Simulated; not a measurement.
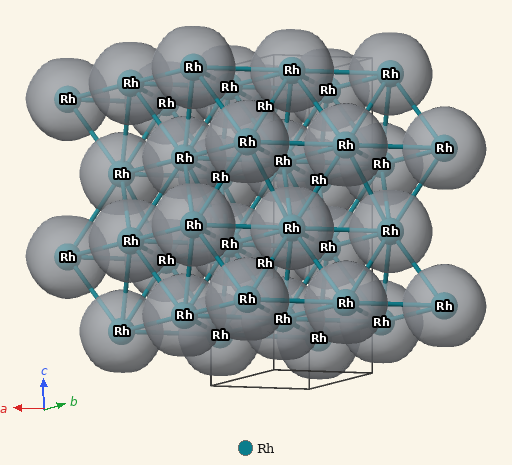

The picture shows: Rh. Isosurface of the valence charge density (pseudo) at 0.5 e/Å³ (grey), seen at an oblique angle. Sticks mark near contacts.

Space group P6₃/mmc; a cell that goes back to a database of computed crystals (as listed there, or changed since), not necessarily the ambient phase; computed without spin polarisation.

These are results of DFT LDA, scalar-relativistic, plane waves, PAW, not measurements.

In a PAW calculation such maps are meaningful between the atoms, not at the nuclei.

Which contacts does the surface bridge?

At this value the density breaks into separate islands; it holds about 85 % of the electrons treated as valence (semicore included). It bridges none of the near contacts. It is pinched off along the shortest Rh–Rh (2.65 Å) contacts. On the grid the lowest density along these lines, outside the cores, is 0.41 e/Å³ (Rh–Rh, 2.65 Å).

The LDA cell relaxation behind this (4 atoms in its input) needed 3.1 min of wall time on one thread of AMD EPYC 9R45 (Zen 5), with a peak memory of 0.75 GiB. The host was shared, so the time is rough. The program was a development build.
